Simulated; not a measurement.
Input

```
crystal:
  lattice:
    - [3.0919365161, 5.3553911397, 5.0742922929]
    - [-6.1838730322, 0.0, 5.0742922929]
    - [3.0919365161, -5.3553911397, 5.0742922929]
  atoms:
    - { symbol: Si, position: [0.3331939024, 0.6665272357, 0.4998605691] }
    - { symbol: Si, position: [0.6665272357, 0.9998605691, 0.8331939024] }
    - { symbol: Si, position: [0.4998605691, 0.8331939024, 0.1665272357] }
    - { symbol: Si, position: [0.4998605691, 0.3331939024, 0.6665272357] }
    - { symbol: Si, position: [0.3331939024, 0.1665272357, 0.9998605691] }
    - { symbol: Si, position: [0.6665272357, 0.4998605691, 0.3331939024] }
    - { symbol: Si, position: [0.9998605691, 0.8331939024, 0.6665272357] }
    - { symbol: Si, position: [0.8331939024, 0.6665272357, 0.9998605691] }
    - { symbol: Si, position: [0.1665272357, 0.9998605691, 0.3331939024] }
    - { symbol: Si, position: [0.8331939024, 0.1665272357, 0.4998605691] }
    - { symbol: Si, position: [0.1665272357, 0.4998605691, 0.8331939024] }
    - { symbol: Si, position: [0.9998605691, 0.3331939024, 0.1665272357] }
    - { symbol: Si, position: [0.4998605691, 0.6665272357, 0.8331939024] }
    - { symbol: Si, position: [0.8331939024, 0.9998605691, 0.1665272357] }
    - { symbol: Si, position: [0.6665272357, 0.8331939024, 0.4998605691] }
    - { symbol: Si, position: [0.6665272357, 0.3331939024, 0.9998605691] }
    - { symbol: Si, position: [0.4998605691, 0.1665272357, 0.3331939024] }
    - { symbol: Si, position: [0.8331939024, 0.4998605691, 0.6665272357] }
    - { symbol: Si, position: [0.1665272357, 0.8331939024, 0.9998605691] }
    - { symbol: Si, position: [0.9998605691, 0.6665272357, 0.3331939024] }
    - { symbol: Si, position: [0.3331939024, 0.9998605691, 0.6665272357] }
    - { symbol: Si, position: [0.9998605691, 0.1665272357, 0.8331939024] }
    - { symbol: Si, position: [0.3331939024, 0.4998605691, 0.1665272357] }
    - { symbol: Si, position: [0.1665272357, 0.3331939024, 0.4998605691] }
    - { symbol: Si, position: [0.4584727643, 0.7918060976, 0.6251394309] }
    - { symbol: C, position: [0.7918060976, 0.1251394309, 0.9584727643] }
    - { symbol: C, position: [0.6251394309, 0.9584727643, 0.2918060976] }
    - { symbol: C, position: [0.6251394309, 0.4584727643, 0.7918060976] }
    - { symbol: C, position: [0.4584727643, 0.2918060976, 0.1251394309] }
    - { symbol: C, position: [0.7918060976, 0.6251394309, 0.4584727643] }
    - { symbol: C, position: [0.1251394309, 0.9584727643, 0.7918060976] }
    - { symbol: C, position: [0.9584727643, 0.7918060976, 0.1251394309] }
    - { symbol: C, position: [0.2918060976, 0.1251394309, 0.4584727643] }
    - { symbol: C, position: [0.9584727643, 0.2918060976, 0.6251394309] }
    - { symbol: C, position: [0.2918060976, 0.6251394309, 0.9584727643] }
    - { symbol: C, position: [0.1251394309, 0.4584727643, 0.2918060976] }
    - { symbol: C, position: [0.2918060976, 0.4584727643, 0.6251394309] }
    - { symbol: C, position: [0.6251394309, 0.7918060976, 0.9584727643] }
    - { symbol: C, position: [0.4584727643, 0.6251394309, 0.2918060976] }
    - { symbol: C, position: [0.4584727643, 0.1251394309, 0.7918060976] }
    - { symbol: C, position: [0.2918060976, 0.9584727643, 0.1251394309] }
    - { symbol: C, position: [0.6251394309, 0.2918060976, 0.4584727643] }
    - { symbol: C, position: [0.9584727643, 0.6251394309, 0.7918060976] }
    - { symbol: C, position: [0.7918060976, 0.4584727643, 0.1251394309] }
    - { symbol: C, position: [0.1251394309, 0.7918060976, 0.4584727643] }
    - { symbol: C, position: [0.7918060976, 0.9584727643, 0.6251394309] }
    - { symbol: C, position: [0.1251394309, 0.2918060976, 0.9584727643] }
    - { symbol: C, position: [0.9584727643, 0.1251394309, 0.2918060976] }
  host:
    lattice:
      - [3.0919365161, 0.0, 0.0]
      - [-1.545968258, 2.6776955698, 0.0]
      - [0.0, 0.0, 5.0742922929]
    atoms:
      - { symbol: Si, position: [0.3333333333, 0.6666666667, 0.4995817072] }
      - { symbol: Si, position: [0.6666666667, 0.3333333333, 0.9995817072] }
      - { symbol: C, position: [0.3333333333, 0.6666666667, 0.8754182928] }
      - { symbol: C, position: [0.6666666667, 0.3333333333, 0.3754182928] }
basis:
  ecutwfc: 420
  xc_grid: 2
kpoints:
  mp_grid: { grid: [2, 2, 2], shift: [0.5, 0.5, 0.5] }
hamiltonian:
  xc: pbe
scf:
  occupations: { method: gaussian, width: 0.01 }
output:
  forces: true
  stress: false
  eigenvalues: true
  charged_corrections:
    defect_position: [0.45847276, 0.7918061, 0.62513943]
    epsilon: [[10.2148, 0.0, 0.0], [0.0, 10.2148, 0.0], [0.0, 0.0, 11.3838]]
  write_density: true
  write_potential: true
  elf: true
  volumetric_format: npy
relax:
  adjacent_minimum: "off"
  f_tol: 0.025
  max_steps: 45
```

Launched as:

```sh
dft run input.yaml --threads 4 --pin off --max-ram 10240MiB --backend cpu --events-out ev --progress --plain --runs-dir out
```

The fields are those of the run's last geometry, not of the input's.

The calculation used DFT PBE, scalar-relativistic, plane waves, PAW.

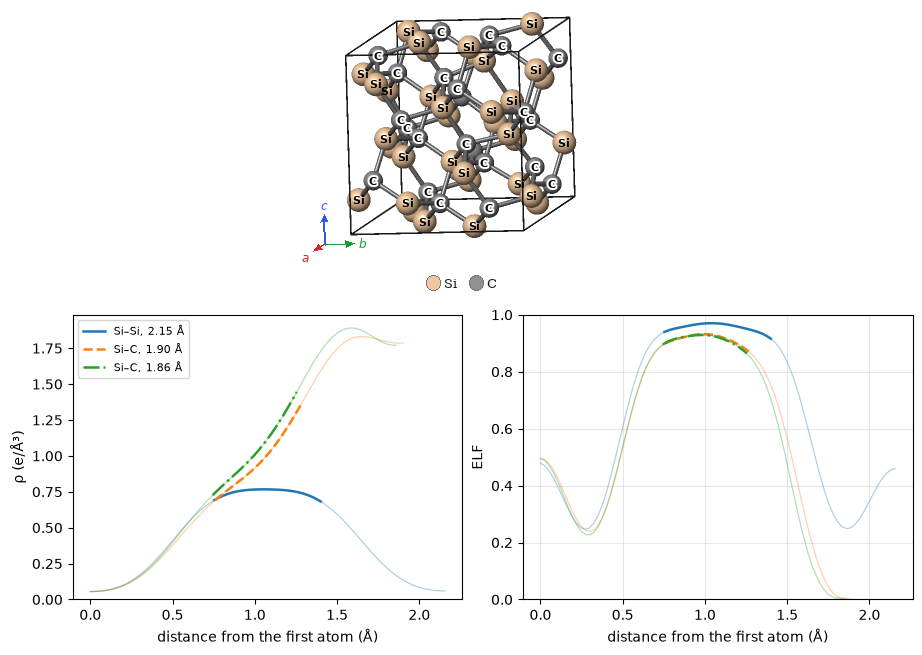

Si$_{25}$C$_{23}$ (cell with a defect). Valence charge density (pseudo) and ELF along straight lines between neighbouring atoms. Thin, pale parts lie inside the atomic spheres. The structure is drawn too.

Core electrons are frozen (PAW), and the valence fields are smoothed inside the atomic spheres.

**What kind of bonding do the profiles show?**

Si–Si (2.15 Å): the density is about 0.77 e/Å³ at the midpoint; the ELF peaks at about 1 between the atoms, as expected for localised, covalent bonding.
Si–C (1.90 Å): ρ at the midpoint is about 0.87 e/Å³; the ELF peaks at about 0.95 between the atoms; localised, covalent bonding.
Si–C (1.86 Å): ρ at the midpoint is about 0.92 e/Å³; the ELF peaks at about 0.95 between the atoms (a covalent bond).

Timing: a run of the PBE relaxation behind this (48 atoms in its input) needed 43 s on 4 threads of Arm Neoverse V1, with a peak memory of 0.98 GiB. The machine was shared, and the program was a development build.
